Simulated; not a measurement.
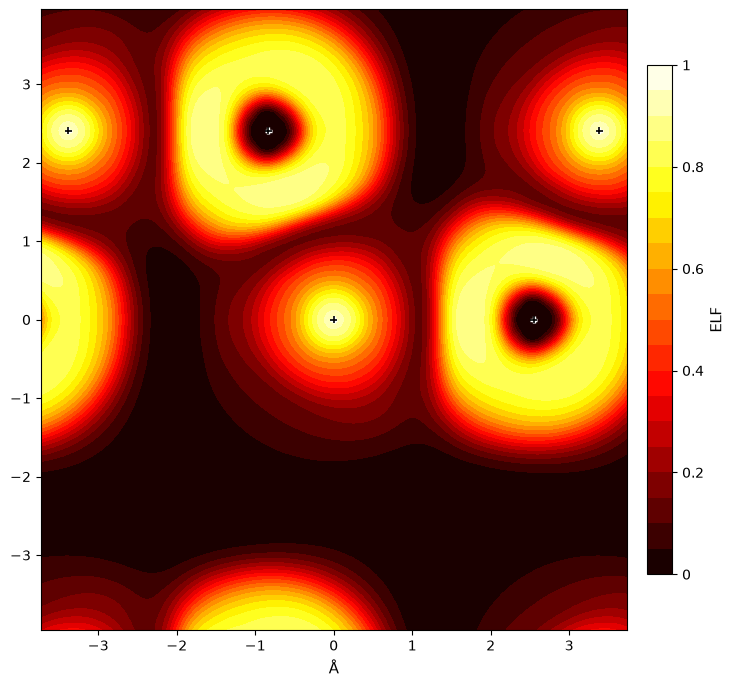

The electron localisation function on a plane through atoms (crosses mark nuclei in the plane).

Theory: DFT r2SCAN, scalar-relativistic, plane waves, PAW.

Candidates:
A. Ni, a = 2.77 Å, b = 2.77 Å, c = 2.77 Å, α = 90.00°, β = 90.00°, γ = 90.00°. Space group Im-3m; a structure from a database of computed crystals, not necessarily the ambient phase; spin-polarised.
B. Mo2N, a = 2.88 Å, b = 2.88 Å, c = 14.97 Å, α = 90.00°, β = 90.00°, γ = 120.00°. Space group R-3m; a structure from a database of computed crystals, not necessarily the ambient phase; computed without spin polarisation.
C. CdS, a = 4.16 Å, b = 4.16 Å, c = 6.77 Å, α = 90.00°, β = 90.00°, γ = 120.00°. Space group P6₃mc.

Question: Which candidate gave the map?

Answer: Candidate C: CdS on the (110) plane of the conventional cell, which holds Cd and S. Cd–S (2.54 Å): the ELF peaks at about 0.90 in the valence shell of S, 0.8 Å from its nucleus, and is about 0.35 at the midpoint.

Time and hardware: 3 timed runs behind this (r2SCAN cell relaxation) needed 2.1 to 4.1 min of wall time each, on one thread of various AMD EPYC and Intel Xeon processors. The hosts were shared with other jobs. The program was a development build.
